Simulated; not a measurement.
Mn$_{3}$GeC

```xyz
5
Lattice="3.7871 0.0000 0.0000 0.0000 3.7871 0.0000 0.0000 0.0000 3.7871" Properties=species:S:1:pos:R:3 pbc="T T T"
Mn    1.8936    0.0000    1.8936
Mn    0.0000    1.8936    1.8936
Mn    1.8936    1.8936    0.0000
Ge    0.0000    0.0000    0.0000
C     1.8936    1.8936    1.8936
```

Space group Pm-3m; a structure from a database of computed crystals, not necessarily the ambient phase; spin-polarised.

Computed with DFT PBE, scalar-relativistic, plane waves, PAW.

Core electrons are frozen (PAW), and the valence fields are smoothed inside the atomic spheres.

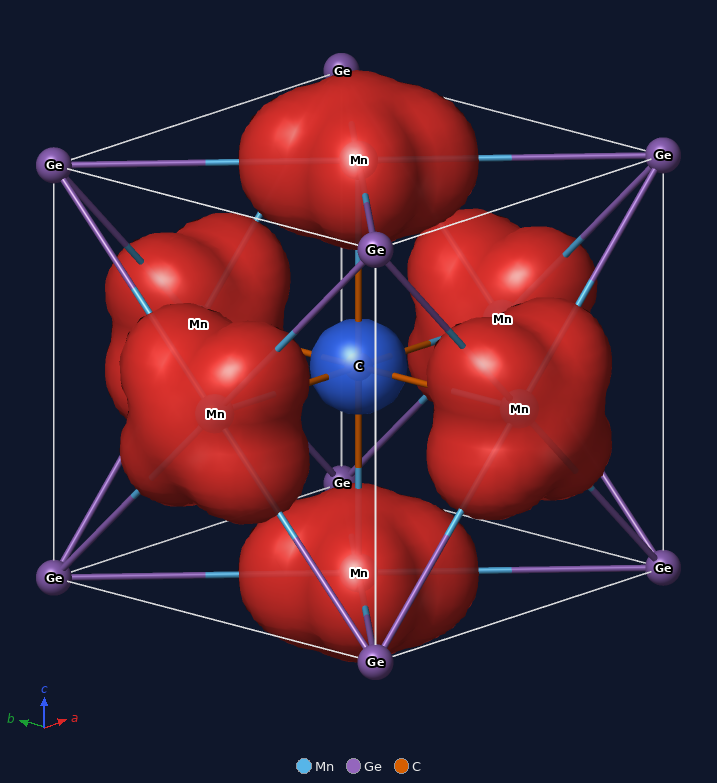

Figure 1. Isosurfaces of the spin density at +0.06 (red) and −0.06 e/Å³ (blue), seen at an oblique angle. Sticks mark near contacts.

Question: Where is the spin, and how is it ordered?

Answer: The spin density sits on Mn: +0.9 μB (×3) in one cell of 5 atoms, with smaller moments on Ge (up to −0.10 μB) and C (up to −0.09 μB): parallel moments (a ferromagnetic arrangement) in this solution. The cell of the calculation (5 atoms) carries 2.9 μB of net spin moment.

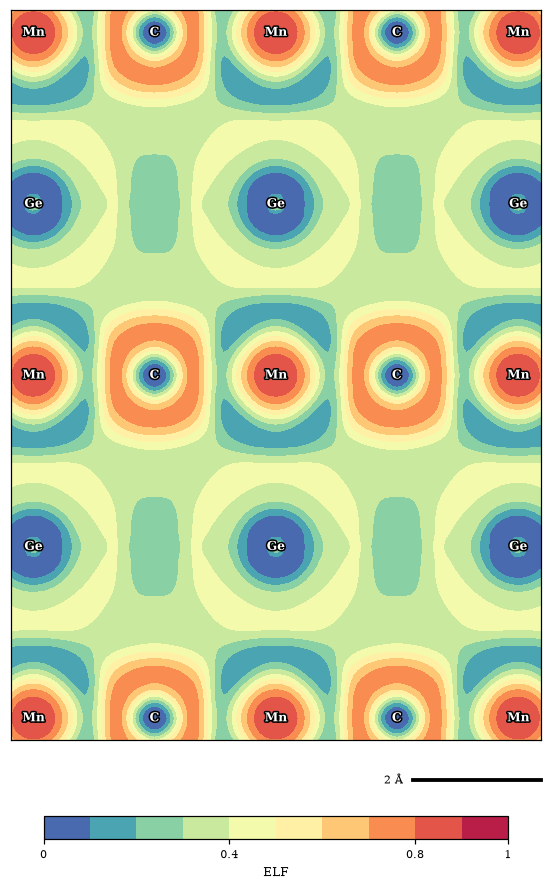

Figure 2. ELF on the (101̄) plane of the conventional cell.

Question: What do the fields say about this system?

Answer: Atoms in the plane: Mn, Ge and C.
Mn–C (1.89 Å): the ELF peaks at about 0.75 in the valence shell of C, 0.6 Å from its nucleus, and is about 0.30 at the midpoint.
Mn–Ge (2.68 Å): the ELF is about 0.35 at the midpoint.
The features right at Mn lie inside the PAW spheres, where the map follows smoothed inner orbitals and isn't to be read closely.

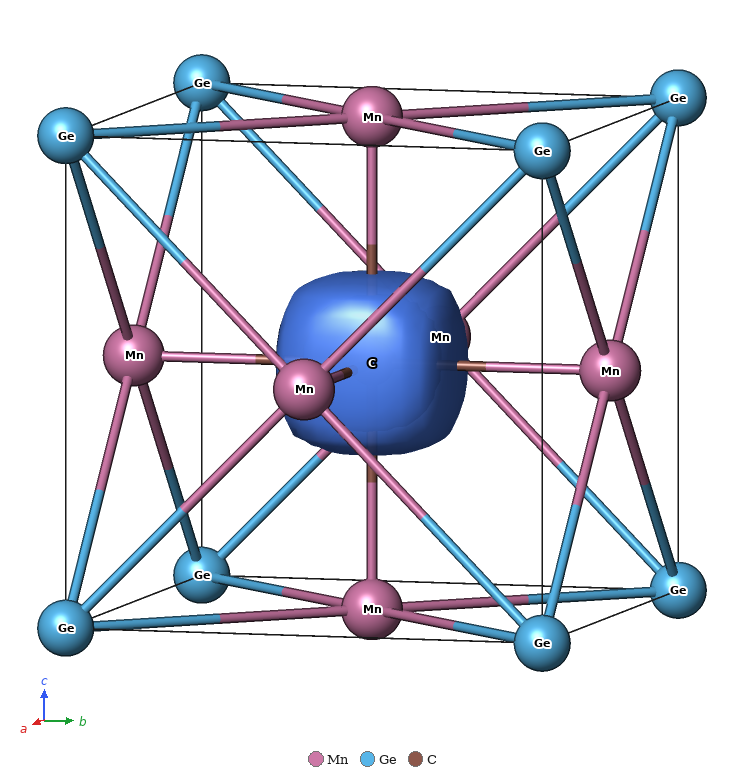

Figure 3. Isosurface of the electron localisation function at 0.7 (blue), seen slightly off an axis. Core shells and regions of very low density are left out. Sticks mark near contacts.

Question: What do the ELF domains correspond to?

Answer: The ELF exceeds this value in one region wrapped around C (its valence shell), counted in one cell of 5 atoms. Regions shared between cells count once.

Question: Does the calculation give a band gap?

Answer: It has no gap at the Fermi level in this calculation.

The PBE single point behind this (5 atoms in its input) took 27 s on one thread of Intel Xeon Platinum 8488C (Sapphire Rapids), with a peak memory of 0.62 GiB. Launch command: `dft run input.yaml --threads 1 --pin off --max-ram 2560MiB --backend cpu --events-out ev --progress --plain --runs-dir out`. The host was shared, and the program was a development build.
